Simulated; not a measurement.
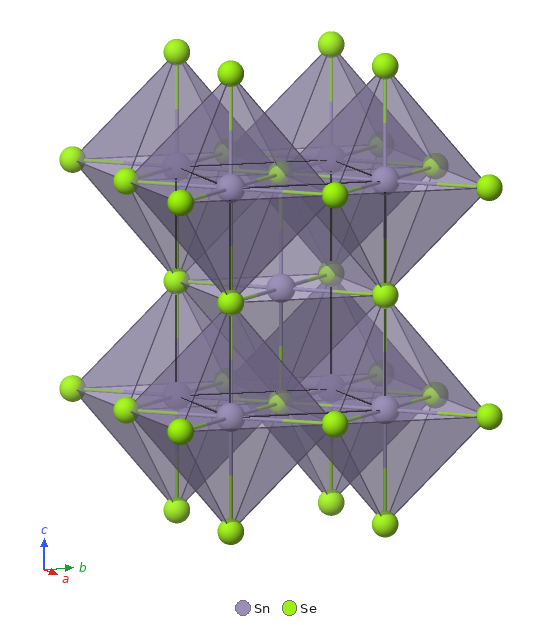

View slightly off an axis, drawn as a polyhedral model. One simulation cell is outlined, and atoms on its boundary appear in each equivalent place. A few atoms beyond the faces are included.

Input deck:
```yaml
crystal:
  lattice:
    - [0.0, -2.9887688397, -2.9887688397]
    - [0.0, 2.9887688397, -2.9887688397]
    - [5.9775376794, 0.0, 0.0]
  atoms:
    - { symbol: Sn, position: [0.5, 0.5, 0.5] }
    - { symbol: Sn, position: [0.0, 0.0, 0.0] }
    - { symbol: Se, position: [0.5, 0.5, 0.0] }
    - { symbol: Se, position: [0.0, 0.0, 0.5] }
basis:
  ecutwfc: 420
kpoints:
  mp_grid: { grid: [8, 8, 6] }
hamiltonian:
  xc: pbe
  dispersion: d3bj
scf:
  occupations: { method: gaussian, width: 0.05 }
output:
  forces: true
  stress: true
  eigenvalues: true
  write_density: true
  write_potential: true
  elf: true
  volumetric_format: npy
```
Run as:
```sh
dft run input.yaml --threads 2 --pin off --max-ram 5120MiB --backend cpu --events-out ev --progress --plain --runs-dir out
```

Calculation details: DFT PBE+D3(BJ), scalar-relativistic, plane waves, PAW; plane waves up to 420 eV, an 8×8×6 grid in reciprocal space, Gaussian smearing of 0.05 eV, no spin polarisation.

### How large a gap does the method give, if there is one?

A semiconductor at this level, with a gap of 0.40 eV on the k-mesh (the true edges may lie between mesh points, so the gap can be somewhat smaller).

### What is the pressure at this volume?

The computed pressure is -0.1 GPa, close to zero.

Origin of the cell: a structure as deposited in the Crystallography Open Database. Earlier steps of the study may have refined or changed the cell and positions. It went into a calculation with the program.

The PBE+D3(BJ) single point behind this (4 atoms in its input) took 13 s on 2 threads of AMD EPYC (Zen 3), with a peak memory of 0.51 GiB. The host was shared, and the program was a development build.
